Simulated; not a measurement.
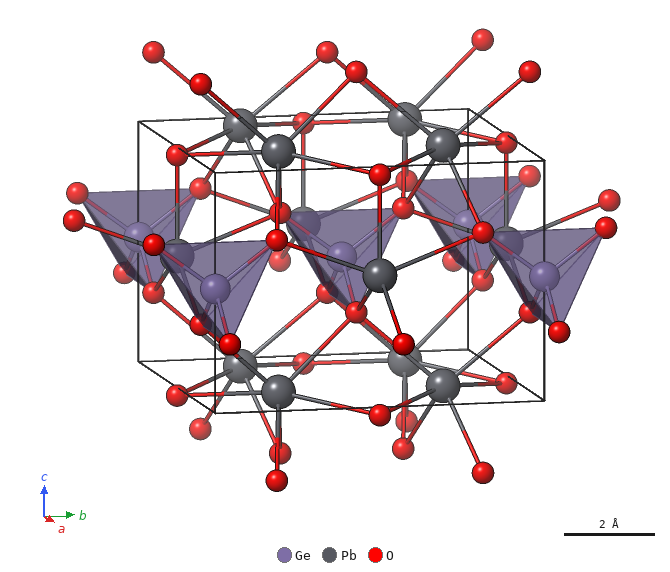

Drawn in the polyhedral manner and seen slightly off an axis. The edges of the conventional unit cell are marked. Some neighbours outside the box are added.

GePb₃O₅, space group Cmm2 (No. 35), a = 7.430 Å, b = 7.553 Å, c = 5.439 Å, α = 90.00°, β = 90.00°, γ = 90.00°. The structure comes from a structure listed in the Materials Project. Earlier steps of the study, as a rule a relaxation of our own, may have changed the cell and positions, so they can lie some per cent off the listed ones. It went into a calculation with the program.

This one geometry was computed with an electronic-structure code (DFT, plane waves, PAW) at five levels of theory: PBE0, r2SCAN, HSE06, PBE with spin-orbit coupling and PBE.

Which level gives the highest pressure at this volume, and what does that say about its equilibrium volume?

Highest: PBE with spin-orbit coupling (5.0 GPa) and PBE (5.1 GPa), which points to the largest equilibrium volume. Lowest, with the smallest volume: PBE0 (1.3 GPa), r2SCAN (1.2 GPa) and HSE06 (1.3 GPa). Levels within 0.5 GPa of each other can't be told apart.

How does the band gap change with the level of theory?

PBE with spin-orbit coupling: a gap of 1.52 eV, indirect; PBE: a gap of 1.71 eV, indirect; r2SCAN: a gap of 2.07 eV, indirect, though the smallest direct gap is only 3 meV larger; HSE06: a gap of 2.61 eV, indirect; PBE0: a gap of 3.27 eV, indirect.

Collect the results in a table.

| level | cutoff (eV) | k-mesh of the run's cell | gap (eV) | pressure (GPa) |
| --- | --- | --- | --- | --- |
| PBE0 | 420 | 4×4×4 | 3.27 | 1.3 |
| r2SCAN | 500 | 6×6×6 | 2.07 | 1.2 |
| HSE06 | 420 | 4×4×4 | 2.61 | 1.3 |
| PBE with spin-orbit coupling | 420 | 6×6×6 | 1.52 | 5.0 |
| PBE | 420 | 6×6×6 | 1.71 | 5.1 |

Gaps are taken on the k-mesh, the band path or extra points of each run.

Timing: 5 timed runs behind this (inputs of 9 atoms) took 45 s to 9.1 min of wall time each (median 2.9 min), on 4 threads of Intel Xeon at 2.5 GHz (Skylake/Cascade Lake). For example: PBE band structure, 45 s; r2SCAN single point, 48 s; HSE06 single point, 9 min; PBE0 single point, 9.1 min. Launch command: `dft run input.yaml --threads 4 --pin off --max-ram 6451MiB --backend cpu --events-out ev --progress --plain --runs-dir out`. This isn't a like-for-like benchmark. The hosts were shared, so the times are rough. The program was a development build.
